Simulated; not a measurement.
**AgI: density, localisation and related maps**

Input

```
crystal:
  lattice:
    - [-2.2793153384, 2.2793153384, 3.2275566234]
    - [2.2793153384, -2.2793153384, 3.2275566234]
    - [2.2793153384, 2.2793153384, -3.2275566234]
  atoms:
    - { symbol: Ag, position: [0.25, 0.75, 0.5] }
    - { symbol: I, position: [0.0, 0.0, 0.0] }
basis:
  ecutwfc: 420
kpoints:
  mp_grid: { grid: [8, 8, 8] }
hamiltonian:
  xc: pbesol
scf:
  occupations: { method: gaussian, width: 0.02 }
output:
  forces: true
  stress: true
  eigenvalues: true
  write_density: true
  write_potential: true
  elf: true
  volumetric_format: npy
relax:
  adjacent_minimum: "off"
  f_tol: 0.005
  max_steps: 80
  cell: { stress_tol: 0.05 }
```

Command:

```sh
dft run input.yaml --threads 4 --pin off --max-ram 9216MiB --backend cpu --events-out ev --progress --plain --runs-dir out
```

Below, planes, directions and counts refer to the conventional cell (a = 6.45 Å, b = 6.45 Å, c = 6.46 Å, α = 90.00°, β = 90.00°, γ = 90.00°).

The fields are those of the relaxed geometry.

Space group F-43m; a cell that goes back to a database of computed crystals (as listed there, or changed since), not necessarily the ambient phase.

Theory: DFT PBEsol, scalar-relativistic, plane waves, PAW.

Core electrons are frozen (PAW), and the valence fields are smoothed inside the atomic spheres.

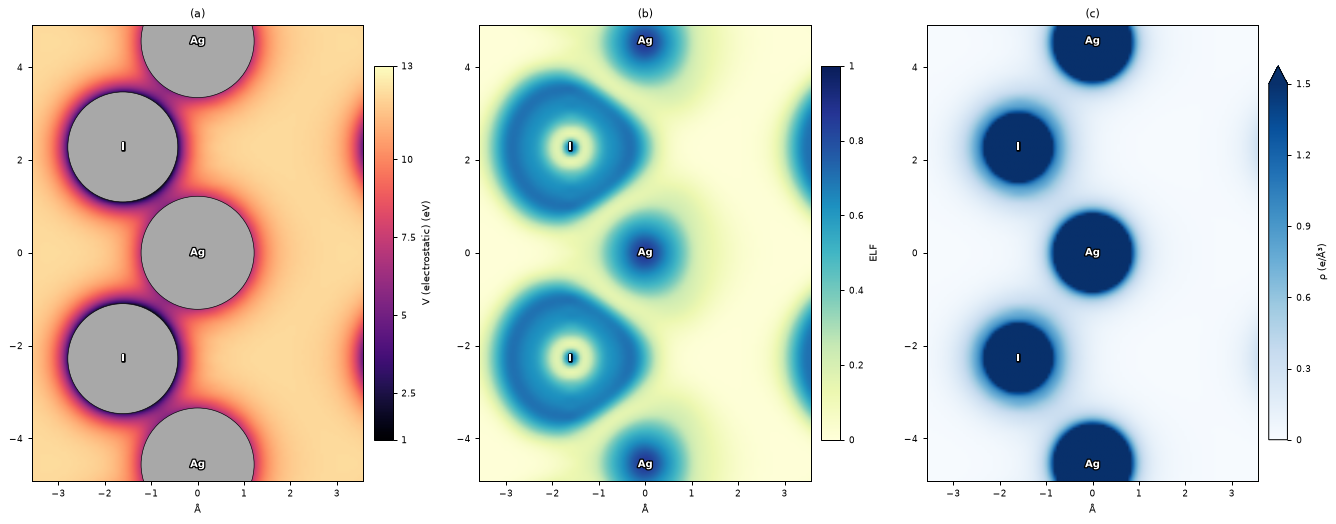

Figure 1. (a) electrostatic potential energy of an electron; (b) ELF; (c) valence pseudo-density on the (101) plane of the conventional cell. Grey discs cover the atomic cores in the potential map.

Describe what can be read from this map.

Answer. The section cuts through Ag and I sites. Ag–I (2.79 Å): ρ is about 0.35 e/Å³ halfway; the ELF is about 0.35 at the midpoint and 0.15 at its lowest between the atoms. Between the atoms the lowest density in this plane is 0.007 e/Å³. The features right at Ag lie inside the PAW spheres, where the map follows smoothed inner orbitals and isn't to be read closely. Outside the cores the potential energy rises away from the atoms and is highest about 2.8 Å from the nearest atoms; its zero is arbitrary.

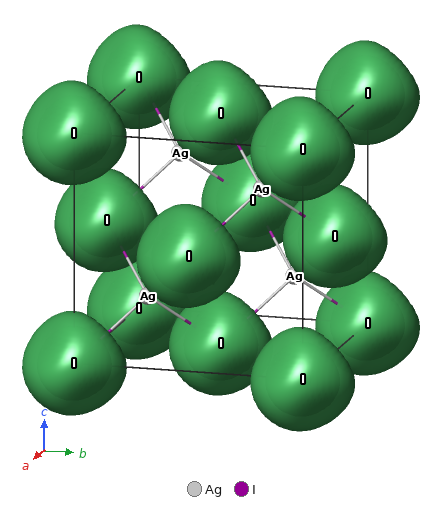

Figure 2. Isosurface of the ELF at 0.65 (green), seen slightly off an axis. Only the valence region is drawn (cores and ρ < 0.01 e/Å³ removed). Sticks mark near contacts.

What do the ELF domains correspond to?

Answer. The surface consists of four regions wrapped around I (the valence shell of each), counted in one cell of 8 atoms. Any copies at cell faces, edges or corners count once.

Does the calculation give a band gap?

Answer. It is gapped, with a Kohn–Sham gap of 1.2 eV at the computed k-points (the band edges may lie off the mesh, which would make the gap smaller).

A run of the PBEsol cell relaxation behind this (2 atoms in its input) needed 4.6 s of wall time on 4 threads of Intel Xeon 6975P-C (Granite Rapids), with a peak memory of 0.53 GiB. The host was shared, and the program was a development build.
